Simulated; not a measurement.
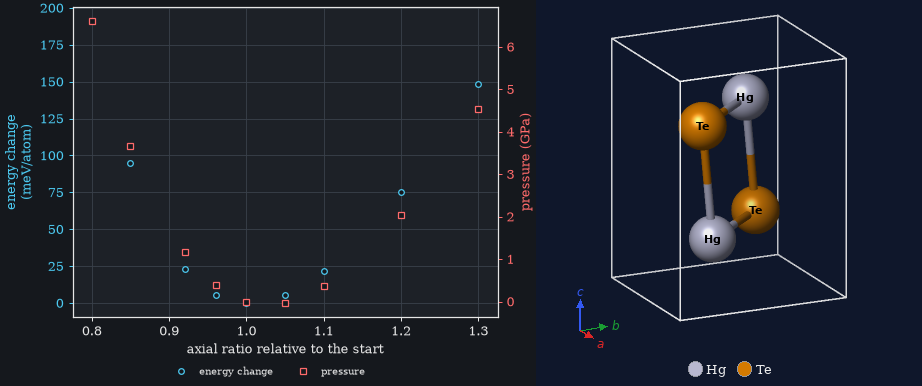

Plotted: energy change and pressure against relative axial ratio for HgTe, space group Cmcm (No. 63). The cell is drawn beside the plot.

Cell as given: a = 4.572 Å, b = 4.572 Å, c = 5.878 Å, α = 90.00°, β = 90.00°, γ = 99.08°; 4 atoms.

Calculation: deformation of a crystal at fixed volume, lengths along the axis scaled against those across it, fractional coordinates fixed, by plane-wave density functional theory with PAW datasets, free energies less that of the undisturbed cell, pressure positive in compression; scalar-relativistic. Level: PBE, no spin polarisation.

wave cutoff 420 eV; k mesh 12×12×10; occupations Gaussian; smearing width 0.15 eV; k shift (0, 0, 0) (mesh steps); start relaxed; path axial; axis direction (0, 0, 1) (Cartesian unit vector).

Tabulate the plotted points.

```csv
axial ratio relative to the start,energy change (meV/atom),pressure (GPa)
0.80,191,6.607
0.85,95,3.674
0.92,23,1.167
0.96,5,0.383
1.00,0,-0.008
1.05,6,-0.035
1.10,22,0.359
1.20,75,2.045
1.30,148,4.528
```

Note: the atomic fractions, and in a volume scan the shape, are frozen while scaling, which makes layered, chain and framework solids too stiff.

Time and hardware: 9 of the runs behind this (PBE single point; inputs of 4 atoms) took 19 to 32 s of wall time each (median 22 s), on one thread of AMD EPYC 9R45 (Zen 5). Launch command: `dft run input.yaml --threads 1 --pin off --max-ram 2560MiB --backend cpu --events-out ev --progress --plain --runs-dir out`. The hosts were shared, so the times are rough. The program was a development build.
